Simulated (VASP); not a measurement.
## HfS2: geometry relaxation (part 1 of 5)

- system: HfS2 (P-3m1, 3 atoms in the cell)
- method: Kohn-Sham DFT of a periodic cell, PBE with D3(BJ), VASP PAW PBE potentials, recommended, no spin polarisation (VASP 6.6.1)

The structure derives from a Materials Project entry. The run did not end well.

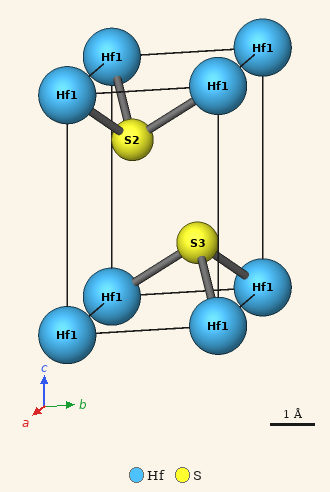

**Figure 1.** The starting structure (ball-and-stick view of the cell of the calculation, seen slightly off an axis; atoms are numbered from 1 in the order of the input). Near neighbours in the crystal (not all of them lie inside the picture): Hf has 6 S at 2.54 Å; S has 3 Hf at 2.54 Å.

### INCAR
```
SYSTEM = HfS2
ALGO     = Normal         ! electronic algorithm
EDIFF    = 1E-7           ! SCF threshold, eV
EDIFFG   = -0.002         ! ionic threshold
ENCUT    = 520            ! plane-wave cutoff, eV
GGA      = PE             ! functional
IBRION   = 2              ! ionic algorithm
ISIF     = 3              ! what is computed and relaxed
ISMEAR   = 0              ! smearing method
IVDW     = 12             ! dispersion correction
LASPH    = .True.         ! aspherical terms in the spheres
LCHARG   = .False.        ! write CHGCAR
LREAL    = .False.        ! projectors in reciprocal space
LWAVE    = .False.        ! write WAVECAR
NELM     = 4              ! most SCF steps
NSW      = 80             ! ionic steps
PREC     = Accurate       ! precision mode
SIGMA    = 0.02           ! smearing width, eV
```

### KPOINTS
```
k-points
0
Gamma
  12 12 6
  0 0 0
```

### POSCAR
```
HfS2                                    
1.0
    3.5980794377     -0.0000000000      0.0000000000
   -1.7990397189      3.1160281969     -0.0000000000
   -0.0000000000     -0.0000000000      5.7635612714
  Hf              S             
     1     2
Direct
     0.0000000000000000    0.0000000000000000    0.0000000000000000
     0.6666666699999979    0.3333333300000021    0.7476781766473849
     0.3333333300000021    0.6666666699999979    0.2523218233526156
```

Hardware: 1 thread of Intel Xeon (Sapphire Rapids), 64 GiB of memory available, shared host.

Command:
```bash
cat potpaw_PBE.64/Hf_pv/POTCAR potpaw_PBE.64/S/POTCAR > POTCAR
mpirun -np 1 vasp_std > vasp.out
```

### OSZICAR
```
N       E                     dE             d eps       ncg     rms          rms(c)
DAV:   1     0.949657759576E+02    0.94966E+02   -0.11156E+04  3000   0.131E+03
DAV:   2    -0.190300669400E+02   -0.11400E+03   -0.11133E+03  3918   0.260E+02
DAV:   3    -0.245466260652E+02   -0.55166E+01   -0.55064E+01  4162   0.516E+01
DAV:   4    -0.246097234940E+02   -0.63097E-01   -0.63083E-01  4023   0.653E+00
   1 F= -.25637627E+02 E0= -.25637627E+02  d E =-.256376E+02
       N       E                     dE             d eps       ncg     rms          rms(c)
DAV:   1    -0.245447753279E+02    0.18507E-02   -0.86283E+01  3525   0.694E+01    0.145E+01
DAV:   2    -0.228707704230E+02    0.16740E+01   -0.10467E+01  4031   0.191E+01    0.237E+01
DAV:   3    -0.228004851226E+02    0.70285E-01   -0.22198E-01  3996   0.325E+00    0.231E+01
DAV:   4    -0.224354341491E+02    0.36505E+00   -0.55491E-01  3375   0.439E+00
   2 F= -.23282125E+02 E0= -.23282125E+02  d E =0.235550E+01
       N       E                     dE             d eps       ncg     rms          rms(c)
DAV:   1    -0.220036951927E+02    0.79679E+00   -0.16084E+01  3007   0.282E+01    0.167E+01
DAV:   2    -0.215340226724E+02    0.46967E+00   -0.18213E+00  3735   0.730E+00    0.630E+00
DAV:   3    -0.214298380928E+02    0.10418E+00   -0.19894E-01  3603   0.281E+00    0.297E+00
DAV:   4    -0.214196211116E+02    0.10217E-01   -0.64173E-02  4237   0.166E+00
   3 F= -.22187930E+02 E0= -.22187930E+02  d E =0.344970E+01
       N       E                     dE             d eps       ncg     rms          rms(c)
DAV:   1    -0.226992231824E+02   -0.12694E+01   -0.17130E+01  3000   0.296E+01    0.920E+00
DAV:   2    -0.222592663561E+02    0.43996E+00   -0.11585E+00  3427   0.678E+00    0.251E+00
DAV:   3    -0.221413171875E+02    0.11795E+00   -0.21938E-01  3441   0.307E+00    0.138E+00
DAV:   4    -0.221251929815E+02    0.16124E-01   -0.38178E-02  4359   0.135E+00
   4 F= -.22959876E+02 E0= -.22959876E+02  d E =0.267775E+01
       N       E                     dE             d eps       ncg     rms          rms(c)
DAV:   1    -0.222089611496E+02   -0.67644E-01   -0.24430E-01  3154   0.360E+00    0.134E+00
DAV:   2    -0.222020762978E+02    0.68849E-02   -0.12337E-02  3420   0.780E-01    0.445E-01
DAV:   3    -0.221997100171E+02    0.23663E-02   -0.46715E-03  3952   0.458E-01    0.324E-01
DAV:   4    -0.221995573809E+02    0.15264E-03   -0.62414E-04  4533   0.176E-01
   5 F= -.23043077E+02 E0= -.23043077E+02  d E =0.259455E+01
       N       E                     dE             d eps       ncg     rms          rms(c)
DAV:   1    -0.243526840329E+02   -0.21530E+01   -0.44461E+01  3217   0.495E+01    0.172E+01
DAV:   2    -0.231933050376E+02    0.11594E+01   -0.26177E+00  3427   0.109E+01    0.531E+00
DAV:   3    -0.228460335665E+02    0.34727E+00   -0.70238E-01  3567   0.572E+00    0.339E+00
DAV:   4    -0.228201761376E+02    0.25857E-01   -0.50895E-02  4281   0.168E+00
   6 F= -.23801514E+02 E0= -.23801514E+02  d E =-.758437E+00
       N       E                     dE             d eps       ncg     rms          rms(c)
DAV:   1    -0.235796844689E+02   -0.73365E+00   -0.28357E+01  3413   0.409E+01    0.166E+01
DAV:   2    -0.228407010399E+02    0.73898E+00   -0.15959E+00  3567   0.893E+00    0.538E+00
DAV:   3    -0.225992076142E+02    0.24149E+00   -0.48778E-01  3623   0.494E+00    0.327E+00
DAV:   4    -0.225846449377E+02    0.14563E-01   -0.31828E-02  4203   0.137E+00
   7 F= -.23694753E+02 E0= -.23694753E+02  d E =-.651676E+00
       N       E                     dE             d eps       ncg     rms          rms(c)
DAV:   1    -0.230292649292E+02   -0.43006E+00   -0.73540E+00  3511   0.206E+01    0.975E+00
DAV:   2    -0.228588343225E+02    0.17043E+00   -0.50242E-01  3441   0.485E+00    0.293E+00
DAV:   3    -0.228020998253E+02    0.56734E-01   -0.94585E-02  3665   0.212E+00    0.152E+00
DAV:   4    -0.227964651312E+02    0.56347E-02   -0.15363E-02  4113   0.916E-01
   8 F= -.23840356E+02 E0= -.23840356E+02  d E =-.797280E+00
       N       E                     dE             d eps       ncg     rms          rms(c)
DAV:   1    -0.228451697162E+02   -0.43070E-01   -0.64293E-01  3518   0.607E+00    0.276E+00
DAV:   2    -0.228273609838E+02    0.17809E-01   -0.37888E-02  3469   0.137E+00    0.906E-01
DAV:   3    -0.228211605853E+02    0.62004E-02   -0.11758E-02  3693   0.754E-01    0.569E-01
DAV:   4    -0.228207696413E+02    0.39094E-03   -0.10338E-03  4506   0.240E-01
   9 F= -.23845605E+02 E0= -.23845605E+02  d E =-.802528E+00
       N       E                     dE             d eps       ncg     rms          rms(c)
DAV:   1    -0.228177461265E+02    0.34145E-02   -0.30518E-02  3413   0.130E+00    0.574E-01
DAV:   2    -0.228170782054E+02    0.66792E-03   -0.22213E-03  3581   0.311E-01    0.162E-01
DAV:   3    -0.228168877569E+02    0.19045E-03   -0.33434E-04  3651   0.123E-01    0.784E-02
DAV:   4    -0.228168668453E+02    0.20912E-04   -0.59798E-05  4050   0.568E-02
  10 F= -.23845775E+02 E0= -.23845775E+02  d E =-.802698E+00
       N       E                     dE             d eps       ncg     rms          rms(c)
DAV:   1    -0.228447992494E+02   -0.27911E-01   -0.63714E-01  3007   0.587E+00    0.917E-01
DAV:   2    -0.228354784908E+02    0.93208E-02   -0.39656E-02  3894   0.116E+00    0.355E-01
DAV:   3    -0.228345399166E+02    0.93857E-03   -0.29347E-03  3833   0.360E-01    0.247E-01
DAV:   4    -0.228341180274E+02    0.42189E-03   -0.52280E-04  4134   0.156E-01
  11 F= -.23865014E+02 E0= -.23865014E+02  d E =-.192391E-01
       N       E                     dE             d eps       ncg     rms          rms(c)
DAV:   1    -0.229522225947E+02   -0.11768E+00   -0.56764E+00  3000   0.175E+01    0.271E+00
DAV:   2    -0.228624783886E+02    0.89744E-01   -0.40073E-01  4035   0.359E+00    0.111E+00
DAV:   3    -0.228542606867E+02    0.82177E-02   -0.26755E-02  3819   0.110E+00    0.793E-01
DAV:   4    -0.228501993677E+02    0.40613E-02   -0.50116E-03  4259   0.474E-01
  12 F= -.23887780E+02 E0= -.23887780E+02  d E =-.420055E-01
       N       E                     dE             d eps       ncg     rms          rms(c)
DAV:   1    -0.228494433516E+02    0.48173E-02   -0.20091E-01  3035   0.330E+00    0.557E-01
DAV:   2    -0.228460863428E+02    0.33570E-02   -0.14854E-02  4149   0.690E-01    0.270E-01
DAV:   3    -0.228457879265E+02    0.29842E-03   -0.99269E-04  3868   0.215E-01    0.182E-01
DAV:   4    -0.228456376653E+02    0.15026E-03   -0.24501E-04  4313   0.109E-01
  13 F= -.23884654E+02 E0= -.23884654E+02  d E =-.388786E-01
       N       E                     dE             d eps       ncg     rms          rms(c)
DAV:   1    -0.228499690794E+02   -0.41812E-02   -0.91651E-02  3035   0.223E+00    0.330E-01
DAV:   2    -0.228486238601E+02    0.13452E-02   -0.57902E-03  4090   0.445E-01    0.140E-01
DAV:   3    -0.228484767346E+02    0.14713E-03   -0.41107E-04  3777   0.137E-01    0.102E-01
DAV:   4    -0.228484037658E+02    0.72969E-04   -0.82744E-05  4265   0.627E-02
  14 F= -.23886494E+02 E0= -.23886494E+02  d E =-.407185E-01
       N       E                     dE             d eps       ncg     rms          rms(c)
DAV:   1    -0.228492546680E+02   -0.77793E-03   -0.92142E-03  3042   0.707E-01    0.112E-01
DAV:   2    -0.228491061865E+02    0.14848E-03   -0.63168E-04  4111   0.145E-01    0.523E-02
DAV:   3    -0.228490906121E+02    0.15574E-04   -0.43978E-05  3805   0.452E-02    0.360E-02
DAV:   4    -0.228490825558E+02    0.80563E-05   -0.10120E-05  4281   0.220E-02
  15 F= -.23886872E+02 E0= -.23886872E+02  d E =-.410972E-01
       N       E                     dE             d eps       ncg     rms          rms(c)
DAV:   1    -0.228507212894E+02   -0.16307E-02   -0.26229E-02  3042   0.118E+00    0.161E-01
DAV:   2    -0.228504704343E+02    0.25086E-03   -0.18576E-03  4038   0.250E-01    0.100E-01
DAV:   3    -0.228504448782E+02    0.25556E-04   -0.12499E-04  3735   0.743E-02    0.725E-02
DAV:   4    -0.228504256403E+02    0.19238E-04   -0.19657E-05  4318   0.318E-02
  16 F= -.23887382E+02 E0= -.23887382E+02  d E =-.510087E-03
       N       E                     dE             d eps       ncg     rms          rms(c)
DAV:   1    -0.228523347066E+02   -0.18898E-02   -0.51214E-02  3042   0.165E+00    0.224E-01
DAV:   2    -0.228518318714E+02    0.50284E-03   -0.36107E-03  4009   0.349E-01    0.140E-01
DAV:   3    -0.228517800599E+02    0.51811E-04   -0.24390E-04  3728   0.104E-01    0.101E-01
DAV:   4    -0.228517414001E+02    0.38660E-04   -0.40102E-05  4297   0.454E-02
  17 F= -.23887537E+02 E0= -.23887537E+02  d E =-.665272E-03
       N       E                     dE             d eps       ncg     rms          rms(c)
DAV:   1    -0.228575328618E+02   -0.57528E-02   -0.35902E-02  3364   0.140E+00    0.552E-01
DAV:   2    -0.228565995611E+02    0.93330E-03   -0.23479E-03  3280   0.316E-01    0.127E-01
DAV:   3    -0.228563145660E+02    0.28500E-03   -0.42492E-04  3679   0.147E-01    0.805E-02
DAV:   4    -0.228562653107E+02    0.49255E-04   -0.11313E-04  4106   0.773E-02
  18 F= -.23887453E+02 E0= -.23887453E+02  d E =0.844131E-04
       N       E                     dE             d eps       ncg     rms          rms(c)
DAV:   1    -0.228545186372E+02    0.17959E-02   -0.73324E-03  3350   0.634E-01    0.217E-01
DAV:   2    -0.228543587045E+02    0.15993E-03   -0.44837E-04  3287   0.140E-01    0.697E-02
DAV:   3    -0.228543120472E+02    0.46657E-04   -0.65388E-05  3623   0.574E-02    0.260E-02
DAV:   4    -0.228543027620E+02    0.92852E-05   -0.26407E-05  3927   0.369E-02
  19 F= -.23887553E+02 E0= -.23887553E+02  d E =-.157729E-04
       N       E                     dE             d eps       ncg     rms          rms(c)
DAV:   1    -0.228536065774E+02    0.70547E-03   -0.96962E-04  3350   0.230E-01    0.104E-01
DAV:   2    -0.228535776953E+02    0.28882E-04   -0.65825E-05  3273   0.527E-02    0.251E-02
DAV:   3    -0.228535693624E+02    0.83329E-05   -0.14328E-05  3700   0.270E-02    0.191E-02
DAV:   4    -0.228535688477E+02    0.51461E-06   -0.28098E-06  4330   0.123E-02
  20 F= -.23887564E+02 E0= -.23887564E+02  d E =-.265640E-04
       N       E                     dE             d eps       ncg     rms          rms(c)
DAV:   1    -0.228533793352E+02    0.19003E-03   -0.64327E-05  3399   0.595E-02    0.295E-02
DAV:   2    -0.228533772982E+02    0.20370E-05   -0.43971E-06  3385   0.138E-02    0.821E-03
DAV:   3    -0.228533768946E+02    0.40365E-06   -0.11752E-06  3763   0.775E-03    0.652E-03
DAV:   4    -0.228533770352E+02   -0.14062E-06   -0.16784E-07  2865   0.321E-03
  21 F= -.23887565E+02 E0= -.23887565E+02  d E =-.274572E-04
       N       E                     dE             d eps       ncg     rms          rms(c)
DAV:   1    -0.228546979683E+02   -0.13211E-02   -0.81146E-03  3014   0.628E-01    0.108E-01
DAV:   2    -0.228545754477E+02    0.12252E-03   -0.37434E-04  3539   0.144E-01    0.494E-02
DAV:   3    -0.228545484613E+02    0.26986E-04   -0.58809E-05  3990   0.464E-02    0.228E-02
DAV:   4    -0.228545409405E+02    0.75207E-05   -0.13647E-05  3924   0.235E-02
  22 F= -.23887651E+02 E0= -.23887651E+02  d E =-.860534E-04
       N       E                     dE             d eps       ncg     rms          rms(c)
DAV:   1    -0.228589055212E+02   -0.43571E-02   -0.66196E-02  3000   0.179E+00    0.315E-01
DAV:   2    -0.228578885576E+02    0.10170E-02   -0.30607E-03  3553   0.410E-01    0.137E-01
DAV:   3    -0.228576617997E+02    0.22676E-03   -0.48703E-04  4019   0.134E-01    0.666E-02
DAV:   4    -0.228576014215E+02    0.60378E-04   -0.11313E-04  3952   0.676E-02
  23 F= -.23887631E+02 E0= -.23887631E+02  d E =-.662681E-04
       N       E                     dE             d eps       ncg     rms          rms(c)
DAV:   1    -0.228577564087E+02   -0.94609E-04   -0.14449E-03  3007   0.252E-01    0.436E-02
DAV:   2    -0.228577413227E+02    0.15086E-04   -0.79145E-05  3959   0.621E-02    0.203E-02
DAV:   3    -0.228577378517E+02    0.34710E-05   -0.68227E-06  4236   0.167E-02    0.158E-02
DAV:   4    -0.228577369303E+02    0.92135E-06   -0.19260E-06  3917   0.854E-03
  24 F= -.23887641E+02 E0= -.23887641E+02  d E =-.962584E-05
       N       E                     dE             d eps       ncg     rms          rms(c)
DAV:   1    -0.228578744181E+02   -0.13657E-03   -0.12464E-03  3014   0.232E-01    0.350E-02
DAV:   2    -0.228578638821E+02    0.10536E-04   -0.69571E-05  3735   0.578E-02    0.208E-02
DAV:   3    -0.228578623851E+02    0.14970E-05   -0.48684E-06  4217   0.136E-02    0.840E-03
DAV:   4    -0.228578619999E+02    0.38520E-06   -0.89884E-07  3805   0.555E-03
  25 F= -.23887652E+02 E0= -.23887652E+02  d E =-.208126E-04
       N       E                     dE             d eps       ncg     rms          rms(c)
DAV:   1    -0.228581524515E+02   -0.29007E-03   -0.50172E-03  3014   0.466E-01    0.705E-02
DAV:   2    -0.228581079436E+02    0.44508E-04   -0.28194E-04  3714   0.116E-01    0.435E-02
DAV:   3    -0.228581011591E+02    0.67844E-05   -0.20268E-05  4182   0.277E-02    0.171E-02
DAV:   4    -0.228580992753E+02    0.18838E-05   -0.37707E-06  3868   0.113E-02
  26 F= -.23887662E+02 E0= -.23887662E+02  d E =-.311300E-04
       N       E                     dE             d eps       ncg     rms          rms(c)
DAV:   1    -0.228577019487E+02    0.39921E-03   -0.61583E-04  3490   0.185E-01    0.730E-02
DAV:   2    -0.228576930762E+02    0.88725E-05   -0.35862E-05  3595   0.423E-02    0.230E-02
DAV:   3    -0.228576900029E+02    0.30733E-05   -0.52077E-06  3728   0.161E-02    0.145E-02
DAV:   4    -0.228576899481E+02    0.54829E-07   -0.70387E-07  4155   0.617E-03
  27 F= -.23887720E+02 E0= -.23887720E+02  d E =-.577913E-04
       N       E                     dE             d eps       ncg     rms          rms(c)
DAV:   1    -0.228569447090E+02    0.74529E-03   -0.19815E-03  3441   0.330E-01    0.129E-01
DAV:   2    -0.228569161178E+02    0.28591E-04   -0.11374E-04  3560   0.760E-02    0.414E-02
DAV:   3    -0.228569054854E+02    0.10632E-04   -0.17515E-05  3700   0.296E-02    0.268E-02
DAV:   4    -0.228569049508E+02    0.53461E-06   -0.24847E-06  4205   0.115E-02
  28 F= -.23887777E+02 E0= -.23887777E+02  d E =-.114981E-03
       N       E                     dE             d eps       ncg     rms          rms(c)
DAV:   1    -0.228565472760E+02    0.35821E-03   -0.38774E-04  3476   0.146E-01    0.583E-02
DAV:   2    -0.228565411369E+02    0.61391E-05   -0.22064E-05  3581   0.335E-02    0.191E-02
DAV:   3    -0.228565390342E+02    0.21027E-05   -0.38535E-06  3721   0.139E-02    0.125E-02
DAV:   4    -0.228565390775E+02   -0.43315E-07   -0.48950E-07  4176   0.513E-03
  29 F= -.23887783E+02 E0= -.23887783E+02  d E =-.121149E-03
       N       E                     dE             d eps       ncg     rms          rms(c)
DAV:   1    -0.228567644607E+02   -0.22543E-03   -0.30543E-04  3084   0.128E-01    0.319E-02
DAV:   2    -0.228567604845E+02    0.39761E-05   -0.23734E-05  3989   0.281E-02    0.100E-02
DAV:   3    -0.228567597996E+02    0.68497E-06   -0.17361E-06  3735   0.906E-03    0.618E-03
DAV:   4    -0.228567593443E+02    0.45523E-06   -0.57669E-07  4043   0.560E-03
  30 F= -.23887802E+02 E0= -.23887802E+02  d E =-.180516E-04
       N       E                     dE             d eps       ncg     rms          rms(c)
DAV:   1    -0.228574478656E+02   -0.68807E-03   -0.27476E-03  3070   0.384E-01    0.987E-02
DAV:   2    -0.228574087203E+02    0.39145E-04   -0.21369E-04  3982   0.844E-02    0.287E-02
DAV:   3    -0.228574021394E+02    0.65810E-05   -0.16264E-05  3707   0.278E-02    0.174E-02
DAV:   4    -0.228573986081E+02    0.35313E-05   -0.54123E-06  4192   0.172E-02
  31 F= -.23887835E+02 E0= -.23887835E+02  d E =-.514521E-04
       N       E                     dE             d eps       ncg     rms          rms(c)
DAV:   1    -0.228587864591E+02   -0.13843E-02   -0.10960E-02  3063   0.767E-01    0.199E-01
DAV:   2    -0.228586273178E+02    0.15914E-03   -0.85425E-04  3967   0.169E-01    0.567E-02
DAV:   3    -0.228586009500E+02    0.26368E-04   -0.65219E-05  3728   0.558E-02    0.346E-02
DAV:   4    -0.228585876147E+02    0.13335E-04   -0.21798E-05  4193   0.345E-02
  32 F= -.23887814E+02 E0= -.23887814E+02  d E =-.301398E-04
       N       E                     dE             d eps       ncg     rms          rms(c)
DAV:   1    -0.228580507408E+02    0.55021E-03   -0.28124E-03  3070   0.388E-01    0.934E-02
DAV:   2    -0.228580140268E+02    0.36714E-04   -0.21072E-04  3945   0.847E-02    0.339E-02
DAV:   3    -0.228580085904E+02    0.54365E-05   -0.15223E-05  3721   0.267E-02    0.198E-02
DAV:   4    -0.228580059154E+02    0.26750E-05   -0.51206E-06  4025   0.166E-02
  33 F= -.23887837E+02 E0= -.23887837E+02  d E =-.534266E-04
       N       E                     dE             d eps       ncg     rms          rms(c)
DAV:   1    -0.228577627302E+02    0.24586E-03   -0.48008E-04  3063   0.161E-01    0.437E-02
DAV:   2    -0.228577545970E+02    0.81332E-05   -0.38512E-05  3982   0.355E-02    0.118E-02
```

Time and hardware: the PBE+D3(BJ) cell relaxation behind this (3 atoms in its input) lasted 18 min of wall time on one MPI rank of Intel Xeon Platinum 8488C (Sapphire Rapids). The machine was shared with other jobs.
